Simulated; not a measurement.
Cell and atoms:

```
K I
1.0
     4.58571    0.00000    0.00000
     0.00000    4.58571    0.00000
     0.00000    0.00000    7.33106
K I
2 2
Direct
  0.00000 0.00000 0.00000
  0.50000 0.50000 0.50000
  0.50000 0.50000 0.00000
  0.00000 0.00000 0.50000
```

Question: Describe what this structure looks like.

Answer: The solid is KI. Its lattice is body-centred tetragonal, its space group I4/mmm (No. 139). There are 4 atoms in the cell: 2 K, 2 I. K is coordinated by six I in a distorted octahedral arrangement at 3.24 to 3.67 Å. Each I atom has six K in a distorted octahedral arrangement at 3.24 to 3.67 Å around it. The bonds build a three-dimensional framework.

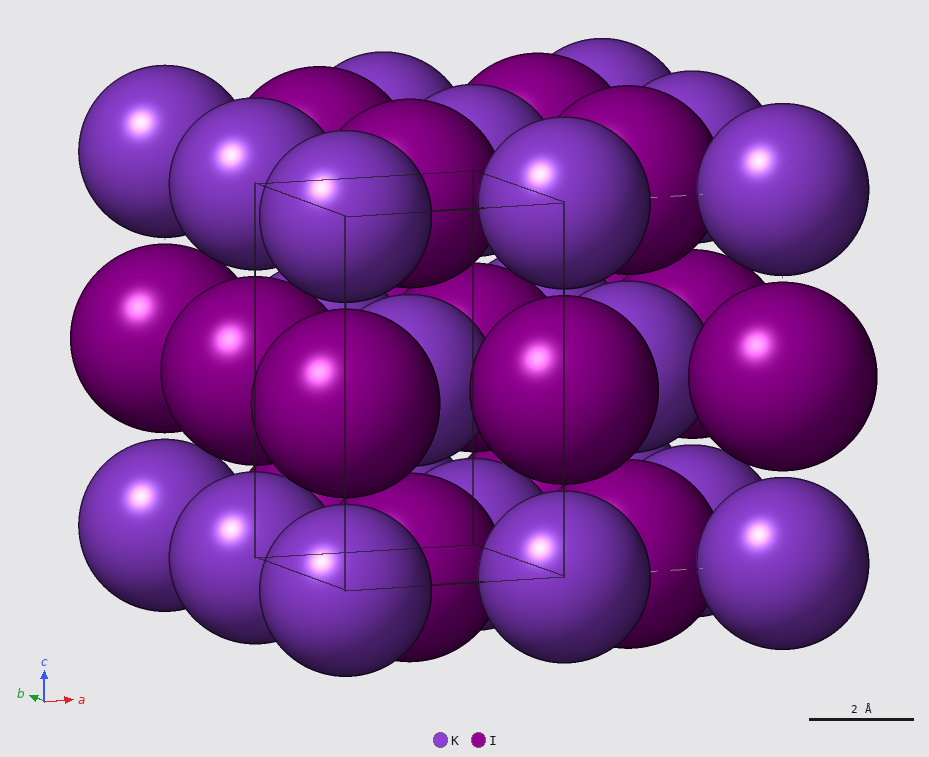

We look at a space-filling model of the crystal slightly off an axis. Shown are 2×2×1 repeats of the conventional unit cell, one of them outlined in solid lines.

The structure was taken from a structure as deposited in the Crystallography Open Database. The cell was then strained or its atoms displaced on purpose. It went into a calculation with the program.

Run time: the PBEsol single point behind this (2 atoms in its input) took 1.3 s (wall time) on one thread (processor not recorded). The command was `dft run input.yaml --threads 1 --pin off --max-ram 1228MiB --backend cpu --events-out ev --progress --plain --runs-dir out`. The program was a development build.
